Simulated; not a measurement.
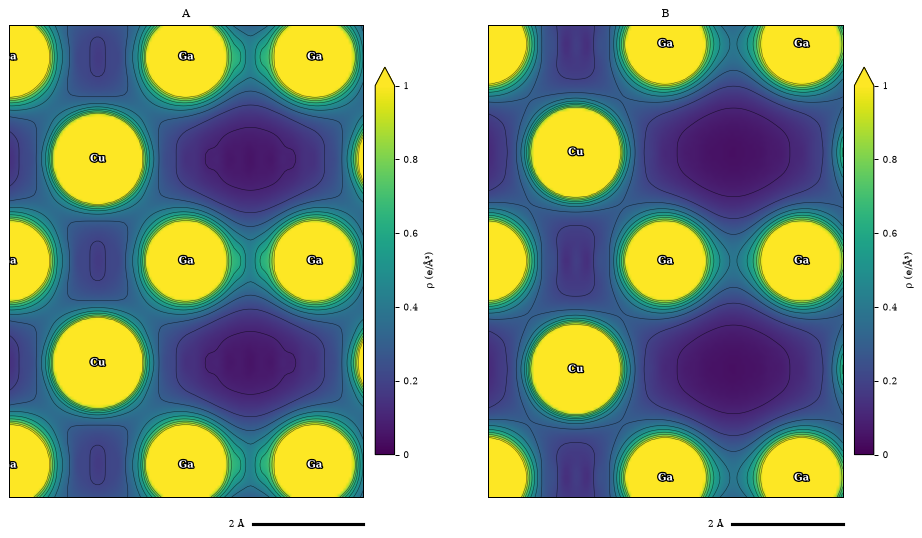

Ga2Cu. The valence electron density of two cells that differ in size and shape, on the (11̄0) plane of each (indices in the axes of the calculation cell), at one length scale and on one colour scale: B has 14.8 Å³ an atom and A 12.6.

Space group P4/mmm; computed without spin polarisation.

Method: DFT PBEsol, scalar-relativistic, plane waves, PAW.

In a PAW calculation such maps are meaningful between the atoms, not at the nuclei.

The larger cell:

```
CELL_PARAMETERS angstrom
2.78119 0.00000 0.00000
0.00000 2.78119 0.00000
0.00000 0.00000 5.72251
ATOMIC_POSITIONS crystal
Ga 0.50000 0.50000 0.28431
Ga 0.50000 0.50000 0.71569
Cu 0.00000 0.00000 0.00000
```

The smaller cell: a = 2.616 Å, b = 2.616 Å, c = 5.541 Å, α = 90.00°, β = 90.00°, γ = 90.00°.

Question: What does the compression do to the bonding and the properties?

Answer: From the larger cell to the smaller, Ga–Cu goes from 2.55 to 2.45 Å, and the density at its midpoint from 0.3 to 0.36 e/Å³; Ga–Ga goes from 2.47 to 2.33 Å, and the density at its midpoint from 0.39 to 0.44 e/Å³, the ELF there from 0.65 to 0.55; the pressure goes from 2.0 to 25 GPa.

Wall time of the runs with 3 atoms in the input: PBEsol fixed-volume relaxation, 52 s; PBEsol cell relaxation, 1.8 min. They ran on one thread of Arm Neoverse V2. This isn't a like-for-like benchmark. The hosts were shared, so the times are rough. The program was a development build.
